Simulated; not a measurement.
**Run report: ZnO, single-point calculation**

The run: single-point calculation of ZnO (F-43m, 2 atoms in the cell). Method and program: DFT, PBE, plane waves, PAW, no spin polarisation.

The structure derives from an entry of the Crystallography Open Database. The geometry comes from this level: r2SCAN.

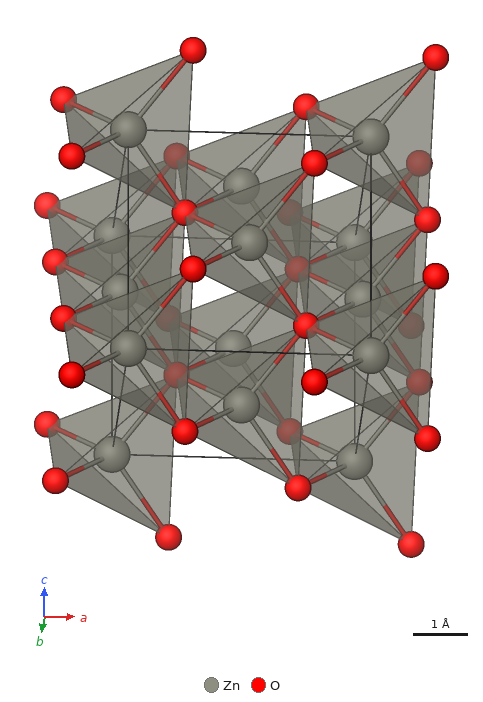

Figure 1. The structure (polyhedral view of the cell 4 times as large as that of the calculation, set on its symmetry axes, seen at an oblique angle; polyhedra are completed across the faces of the cell).

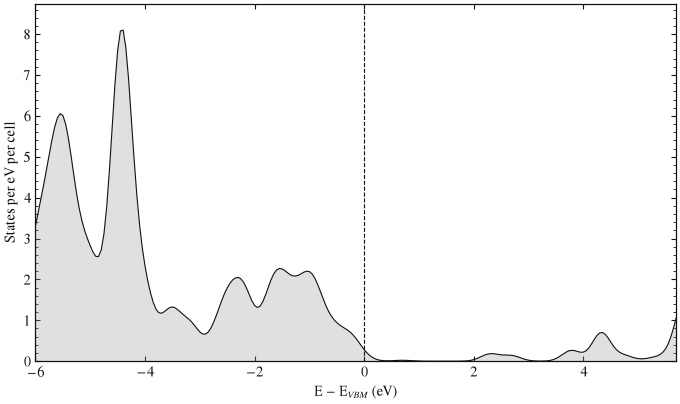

Figure 2. Density of states (the curve is built from the levels of the k mesh with Gaussians 0.4 eV wide, which also blur the band edges), with energies from the valence-band top. There is a gap of 0.70 eV on the k-point mesh. Small ripples come from the finite k-point mesh.

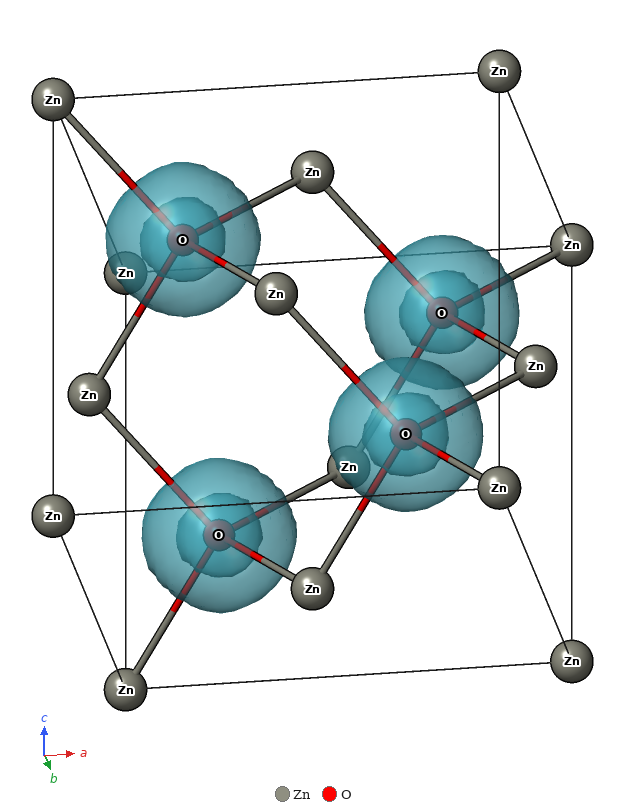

Figure 3. Isosurface of the ELF at 0.75 (cyan), seen at an oblique angle. Only the valence region is drawn (cores and ρ < 0.01 e/Å³ removed). Sticks mark near contacts. The outline is the cell set on symmetry axes. Along the contacts the grid gives the following. Zn–O (1.97 Å): the ELF is about 0.25 at the midpoint. Core electrons are frozen (PAW), so the fields are smoothed inside the atomic spheres.

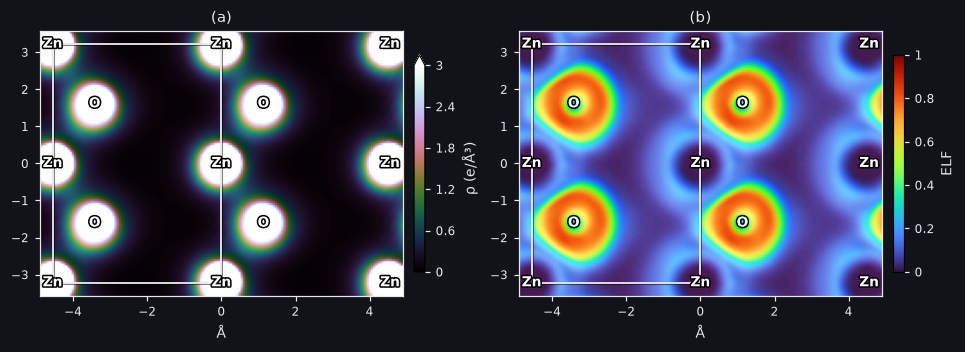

Figure 4. (a) valence charge density (pseudo); (b) ELF on the (110) plane of the conventional cell. The section cuts through Zn and O sites. Zn–O (1.97 Å): ρ is about 0.6 e/Å³ halfway; the ELF is about 0.25 at the midpoint. Away from the nuclei the density in this plane falls to 0.03 e/Å³ at its lowest.

The input that produced these results follows, with the program's output.

### The input
```yaml
crystal:
  lattice:
    - [0.0, 2.2763957753, 2.2763957753]
    - [2.2763957753, 0.0, 2.2763957753]
    - [2.2763957753, 2.2763957753, 0.0]
  atoms:
    - { symbol: Zn, position: [0.0, 0.0, 0.0] }
    - { symbol: O, position: [0.25, 0.25, 0.25] }
kpoints:
  mp_grid: { grid: [6, 6, 6] }
hamiltonian:
  xc: pbe
scf:
  occupations: { method: fixed }
  n_extra_bands: 4
output:
  forces: true
  stress: true
  eigenvalues: true
  write_density: true
  write_potential: true
  elf: true
  volumetric_format: npy
```

Command:
```bash
dft run input.yaml --threads 4 --pin off --max-ram 3686MiB --backend cpu --events-out ev --progress --plain --runs-dir out
```

### Output
```
scf.n_extra_bands = 4 over 9 filled bands (N_el = 18.0): the run solves 13 bands
Engine: dft, aarch64-unknown-linux-gnu
Pseudopotentials: kind: paw
Pseudopotential: Zn, paw, valence charge 12, recommended cutoff 420 eV (normal), Zn.paw
Pseudopotential: O, paw, valence charge 6, recommended cutoff 420 eV (normal), O.paw
Functional definition: PBE
  parameter kappa = 0.804
  parameter beta = 0.06672455060314922
  exchange = pbe_x(kappa = kappa, mu = beta*pi^2/3)
  correlation = pbe_c(beta = beta)
Crystal: 2 atoms, lattice volume = 23.592 Å³
Basis set: ecut = 420 eV, 459 PW (Γ), exchange–correlation on 48×48×48 points (8 copies of the dense FFT grid, shifted against one another)
Bands: 13, of which v1, the nominal top of the filled ones, is band 9 counted from 1 (8 counted from 0)
Symmetry: 24 space group operations
Space group: F-43m (ITA 216), of the structure as read, at distance tolerance 2.9e-5 Å
k-points: 16 of 216 (time reversal used)
Non-local potential: Zn, projectors of the file, l = 0: 2, l = 1: 2, l = 2: 3, l = 3: 1
Non-local potential: O, projectors of the file, l = 0: 2, l = 1: 2, l = 2: 1
PAW form: soft (Blöchl's): semilocal exchange-correlation on the pseudo side does not see the compensation charge
PAW one-centre angular grid: Zn, 590 points (default); XC on 64 Gauss nodes
PAW one-centre angular grid: O, 110 points (default); XC on 64 Gauss nodes
Initial density: superposition of atomic densities (neutral atoms: chi_scale 0, normalization atom), corrected by the library's trained network
Initial wavefunctions: pseudopotential atomic-orbital guess
Functional: x = pbe(κ = 0.804, μ = 0.2195149727645171), c = pbe(β = 0.06672455060314922)
SCF iter   1: F=—  HF=-3886.810525 eV  |F-HF|=—  |Δ(HF+E_count)|=         —  Δρ=7.08e-4  dr2=5.67e-5  ethr=1.77e-3  ⟨swp⟩=5.2  Hψ=1024  notcnv=0  defer=29
preconditioner: auto → none  [insulator: Δε(μ)=0.699 eV  Ē_g=15.387 eV  n_scr=8 (ndim 8)  ℏωp=32.4 eV  f_vac=0.018  ε∞_Penn≈5.4]
SCF iter   2: F=—  HF=-3886.811288 eV  |F-HF|=—  |Δ(HF+E_count)|=   7.62e-4  Δρ=5.84e-4  dr2=4.47e-5  ethr=3.15e-7  ⟨swp⟩=2.8  Hψ=568  notcnv=0  defer=30
SCF iter   3: F=—  HF=-3886.811300 eV  |F-HF|=—  |Δ(HF+E_count)|=   1.24e-5  Δρ=2.58e-4  dr2=5.53e-6  ethr=2.48e-7  ⟨swp⟩=2.8  Hψ=342  notcnv=0  defer=30
SCF iter   4: F=—  HF=-3886.811327 eV  |F-HF|=—  |Δ(HF+E_count)|=   2.67e-5  Δρ=1.28e-4  dr2=1.73e-6  ethr=3.07e-8  ⟨swp⟩=2.0  Hψ=340  notcnv=0  defer=30
SCF iter   5: F=—  HF=-3886.811325 eV  |F-HF|=—  |Δ(HF+E_count)|=   1.21e-6  Δρ=5.96e-5  dr2=6.46e-7  ethr=9.60e-9  ⟨swp⟩=2.0  Hψ=336  notcnv=0  defer=30
SCF iter   6: F=-3886.811325 eV  HF=-3886.811325 eV  |F-HF|=2.41e-9  |Δ(HF+E_count)|=   1.10e-7  Δρ=1.11e-5  dr2=1.55e-8  ethr=5.56e-10  ⟨swp⟩=8.2  Hψ=1445  notcnv=0
SCF 1 converged in 6 iterations: F = -3886.811325 eV  dr2 = 1.55e-8
  greatest PAW one-centre occupation: 0.987 electrons in one spin orbital (limit 2), on the Zn atom at site 0 (counted from 0), in its partial waves of l = 2
SCF converged after 6 iterations
Free energy (F): -3886.811325 eV
Harris-Foulkes:  -3886.811325 eV  (|F-HF|=2.41e-9)
Internal energy: -3886.811325 eV  (E = F + TS)
E sigma→0 (E₀):  -3886.811325 eV
Fermi energy:    7.359875 eV
--- Per-component energies (eV) ---
  E_band       = 34.433623
  E_kinetic    = 306.163575
  E_local      = -1990.469586  (includes V_loc(G=0)·N_el)
  E_nonlocal   = 667.584573
  E_hartree    = 817.831839
  E_xc         = -210.114476
  E_vxc        = -145.114665  (∫ρ·V_xc dr)
  E_paw        = -1990.093171  (= ΣΔE_a)
  E_vpaw       = -439.394790  (= ΣTr[D̂ρ^β])
  E_aug_tail   = 0.002111  (compensation charges beyond the density's cutoff)
  E_ewald      = -1487.716191
  E_smearing   = -0.000000  (= −TS)
  E_closure    = 0.000000  (closes the sum)
  Σ components = -3886.811325   (vs F -3886.811325, Δ=0.00e0)
--- Forces (eV/Å), atoms counted from 1 ---
  atom   1  Zn     0.00000000    -0.00000000     0.00000000
  atom   2  O      0.00000000    -0.00000000     0.00000000
  max |Σ_I F_I| component: 1.64e-16 eV/Å
--- Stress (GPa, compression-positive) ---
        6.042953      -0.000000      -0.000000
       -0.000000       6.042953       0.000000
       -0.000000       0.000000       6.042953
  P = ⅓ Tr σ = 6.0430 GPa (60.430 kbar)
--- Band table (eV; the first three rows and the last of 16) ---
  k-point 0: bands = ["-10.7778", "1.5607", "1.5607", "1.5607", "2.8882", "2.8882", "7.3599", "7.3599", "7.3599", "8.0560", "20.8542", "20.8542", "20.8542"]
  k-point 1: bands = ["-10.6093", "1.4359", "1.6406", "1.6406", "2.8790", "2.8790", "5.9298", "7.1630", "7.1630", "9.6558", "18.9629", "21.0272", "21.0272"]
  k-point 2: bands = ["-10.2541", "1.4083", "1.7743", "1.7743", "2.9175", "2.9175", "4.2139", "6.7576", "6.7576", "11.6825", "16.5180", "20.8250", "20.8250"]
  k-point 15: bands = ["-9.8511", "1.3989", "2.3598", "2.3743", "2.9375", "3.2276", "3.7351", "4.5455", "5.2155", "13.9729", "16.3655", "18.5237", "19.5097"]
```

### File rho_z.tsv
```
# z_ang	rho[e/angstrom^3]
# format = dft-planar-average/11
# lattice	0.000000000	2.276395775	2.276395775
# lattice	2.276395775	0.000000000	2.276395775
# lattice	2.276395775	2.276395775	0.000000000
# sites	2
# site	30	0.000000000	0.000000000	0.000000000
# site	8	1.138197888	1.138197888	1.138197888
0.000000	1.947629e0
0.134138	1.850787e0
0.268276	1.546100e0
0.402414	1.257775e0
0.536552	1.091085e0
0.670690	1.012074e0
0.804827	9.493616e-1
0.938965	8.593521e-1
1.073103	7.336513e-1
1.207241	5.859529e-1
1.341379	4.402229e-1
1.475517	3.198534e-1
1.609655	2.343686e-1
1.743793	1.788292e-1
1.877931	1.458389e-1
2.012069	1.313366e-1
2.146207	1.346261e-1
2.280344	1.580975e-1
2.414482	2.078481e-1
2.548620	3.017753e-1
2.682758	4.794026e-1
2.816896	7.925065e-1
2.951034	1.245331e0
3.085172	1.707127e0
```

### File v_z.tsv
```
# z_ang	v_es[eV]	v_tot[eV]
# format = dft-planar-average/11
# xc	pbe
# density_cutoff_ev	1680
# datasets	Zn=:simpson_from_first_knot:soft	O=:simpson_from_first_knot:soft
# lattice	0.000000000	2.276395775	2.276395775
# lattice	2.276395775	0.000000000	2.276395775
# lattice	2.276395775	2.276395775	0.000000000
# sites	2
# site	30	0.000000000	0.000000000	0.000000000
# site	8	1.138197888	1.138197888	1.138197888
0.000000	-6.293209e-1	-1.392885e1
0.134138	-1.580779e0	-1.531292e1
0.268276	-2.290635e0	-1.623382e1
0.402414	-2.532373e0	-1.645759e1
0.536552	-2.302765e0	-1.595976e1
0.670690	-1.559750e0	-1.475016e1
0.804827	-2.457901e-1	-1.287561e1
0.938965	1.562706e0	-1.046576e1
1.073103	3.625065e0	-7.780423e0
1.207241	5.586599e0	-5.131821e0
1.341379	7.312610e0	-2.625825e0
1.475517	8.917573e0	-2.432310e-1
1.609655	1.019526e1	1.757617e0
1.743793	1.066225e1	2.857948e0
1.877931	1.052461e1	3.086307e0
2.012069	1.009516e1	2.751495e0
2.146207	9.176318e0	1.842647e0
2.280344	7.804840e0	2.655374e-1
2.414482	6.212725e0	-1.982877e0
2.548620	4.632269e0	-4.513650e0
2.682758	3.166847e0	-6.979182e0
2.816896	1.889449e0	-9.231786e0
2.951034	8.522424e-1	-1.113317e1
3.085172	1.263644e-1	-1.257388e1
```

### Summary

```csv
quantity,value
outcome,converged
space group (tolerance 0.01 Å),F-43m (216)
electrons treated,18
free energy,−3886.8113 eV
Fermi energy,7.360 eV
gap on the k-point mesh,0.70 eV
pressure,6.04 GPa
largest force (length of the vector),under 0.001 eV/Å
hardware,"4 threads of Arm Neoverse V1, 112 GiB of memory available, shared host"
peak memory,0.28 GiB
```

### Notes

The cell is under a pressure of 6.0 GPa at this level, so it is not at its equilibrium volume.

The PBE single point behind this (2 atoms in its input) needed 0.47 s on 4 threads of Arm Neoverse V1. The machine was shared, and the program was a development build.
